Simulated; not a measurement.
```yaml
crystal:
  lattice:
    - [3.16739, 0.00000, 0.00000]
    - [-1.58369, 2.74304, 0.00000]
    - [0.00000, 0.00000, 5.28850]
  atoms:
    - { symbol: Co, position: [0.00000, 0.00000, 0.00714] }
    - { symbol: Co, position: [0.33333, 0.66667, 0.50714] }
    - { symbol: O, position: [0.00000, 0.00000, 0.36786] }
    - { symbol: O, position: [0.33333, 0.66667, 0.86786] }
```

Space group P6₃mc; a cell that goes back to a database of computed crystals (as listed there, or changed since), not necessarily the ambient phase; spin-polarised.

The calculation used an electronic-structure code, DFT PBE, scalar-relativistic, plane waves, PAW.

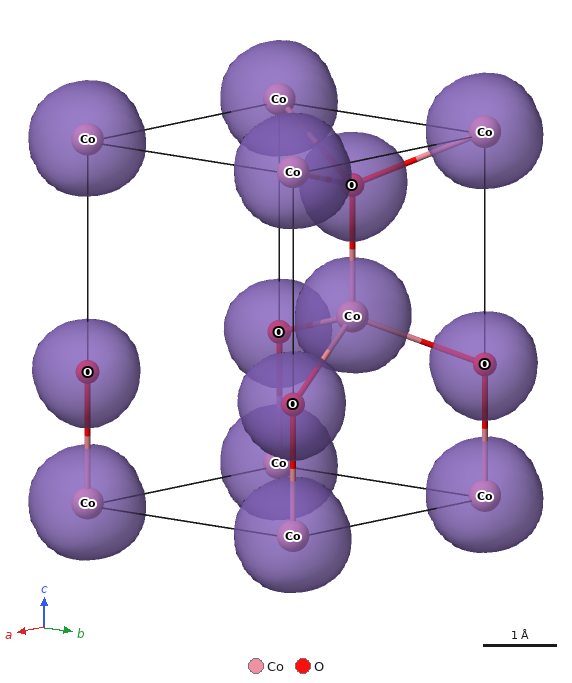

CoO. Isosurface of the valence charge density (pseudo) at 1 e/Å³ (purple), seen at an oblique angle. Sticks mark near contacts.

The density is the valence pseudo-density of a PAW calculation; it isn't the true density close to the nuclei.

Q: What does this surface tell about the bonding?

A: At this value the density breaks into separate islands; it holds about 80 % of the electrons treated as valence (semicore included). It bridges none of the near contacts. It is pinched off along the sampled Co–O (1.91 Å) and Co–O (1.97 Å) contacts. On the grid the lowest density along these lines, outside the cores, is 0.77 e/Å³ (Co–O, 1.91 Å) and 0.62 e/Å³ (Co–O, 1.97 Å).

Q: How are the moments arranged in this solution?

A: Antiferromagnetic in this solution, which needn't be the ground state, with some nearest magnetic neighbours parallel and some opposed; site moments Co: +2.1 μB and −2.1 μB in one cell of 4 atoms, with smaller moments on other sites: O (±0.16 μB).

Time and hardware: a run of the PBE cell relaxation behind this (4 atoms in its input) took 9.8 min on one thread of Arm Neoverse N1, with a peak memory of 0.63 GiB. Command: `dft run input.yaml --threads 1 --pin off --max-ram 2560MiB --backend cpu --events-out ev --progress --plain --runs-dir out`. The host was shared, so the time is rough. The program was a development build.
